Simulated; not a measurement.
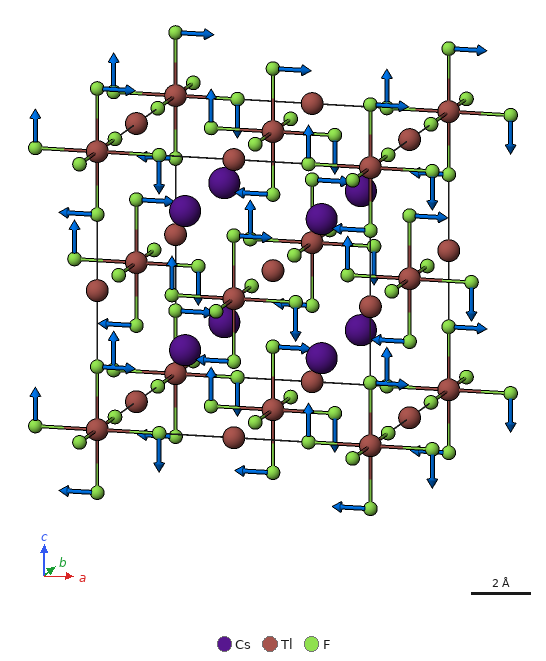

The lowest optical mode of solid CsTlF3, space group Fm-3m (No. 225), at the zone centre. The blue arrows give the relative displacements of the atoms. A ball-and-stick model of the conventional cell (4 times the calculation's cell), seen slightly off an axis. Lengths and directions refer to the drawn axes. Only the shorter bonds are drawn.

Level of theory: DFT PBE, scalar-relativistic, plane waves, PAW. Settings: plane-wave cutoff 420 eV; k-point mesh 6 × 6 × 6; occupations gaussian; smearing width 0.05 eV; no spin polarisation.

Frequencies are those without the non-analytic (LO–TO) term.

Is the structure stable against all modes at this point?

Answer. No. This is the T₁g mode (triply degenerate; one member of the set is drawn) at 58i cm⁻¹, the lowest optical level, silent by symmetry (neither infrared- nor Raman-active). The Cs and Tl (4b) and Tl (4a) atoms stay at rest; atoms of one kind move against one another, with no net shift of their sublattice. The frequency is imaginary, so the structure is unstable against this distortion. Freezing in the drawn pattern lowers the space group from Fm-3m to I4/m (No. 87).

Time and hardware: the PBE phonon run behind this needed 88 s (wall time) on 2 threads of Intel Xeon Platinum 8375C (Ice Lake), with a peak memory of 0.99 GiB. Command: `dft run input.yaml --threads 2 --pin off --max-ram 5120MiB --backend cpu --events-out ev --progress --plain --runs-dir out`. The host was shared, and the program was a development build.
